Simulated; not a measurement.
Input structure:

```xyz
6
Lattice="3.8739 0.0000 0.0000 -1.9369 3.3549 0.0000 0.0000 0.0000 24.1168" Properties=species:S:1:pos:R:3 pbc="T T T"
P     0.0000    0.0000    8.5936
Al    0.0000    2.2366    9.3843
P     0.0000    2.2366   11.7566
Al    1.9369    1.1183   12.4376
P     1.9369    1.1183   14.9449
Al    0.0000    0.0000   15.5232
```

**Describe what this structure looks like.**

It has the composition AlP. With Z = 3, the cell contains 3 Al, 3 P. Al takes three kinds of site: 1b with four P in a tetrahedral arrangement at 2.37 Å; 1c with four P in a distorted tetrahedral arrangement at 2.34 to 2.51 Å; 1a with three P at 2.31 Å. P takes three kinds of site: 1a with three Al in a trigonal pyramidal arrangement at 2.37 Å; 1b with four Al in a tetrahedral arrangement at 2.34 to 2.37 Å; 1c with four Al in a distorted tetrahedral arrangement at 2.31 to 2.51 Å. The contacts within bonding distance build AlP layers parallel to (001).

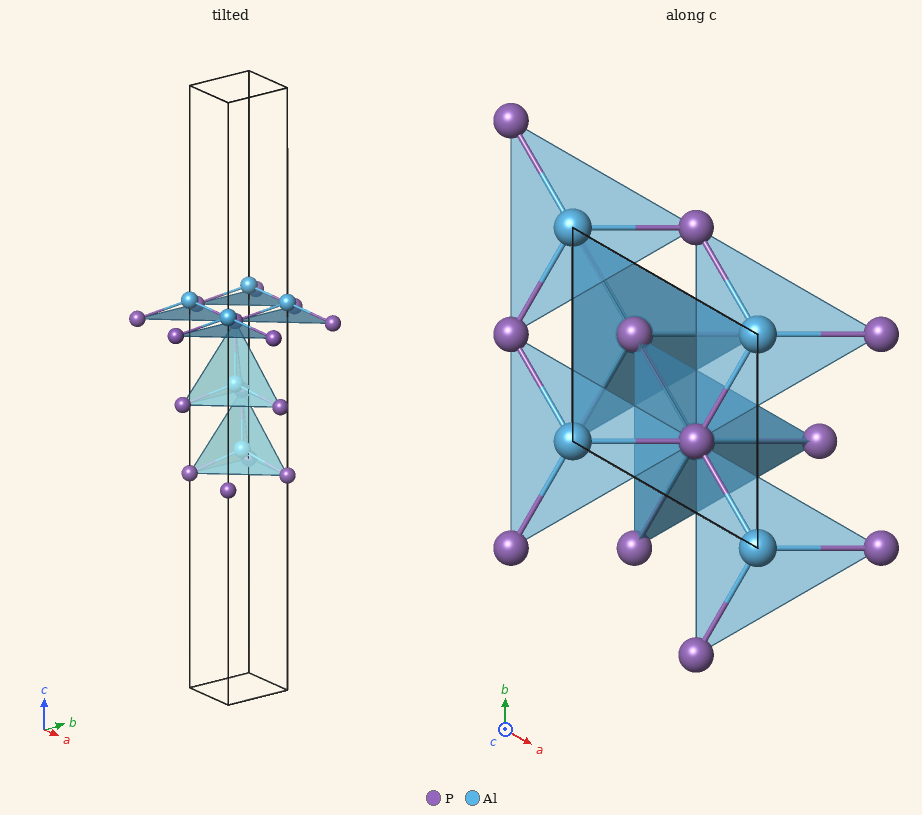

A polyhedral rendering, viewed slightly off an axis and along the c axis. The lines enclose the simulation cell; boundary atoms appear with their images. Some neighbours outside the box are added.

It derives from a structure based on an entry of the Crystallography Open Database, from which, or from its relaxed cell, a slab was cut. The atoms were relaxed in a fixed cell with DFT r2SCAN, scalar-relativistic, plane waves, PAW, but for three held in place.

Some atoms or directions were held in place while the rest relaxed, and force components of up to 1.2 eV/Å remain.

Timing: a run of the r2SCAN relaxation behind this (6 atoms in its input) took 16 s on 4 threads of Intel Xeon 6975P-C (Granite Rapids), with a peak memory of 1.3 GiB. The command was `dft run input.yaml --threads 4 --pin off --max-ram 10240MiB --backend cpu --events-out ev --progress --plain --runs-dir out`. The host was shared, and the program was a development build.
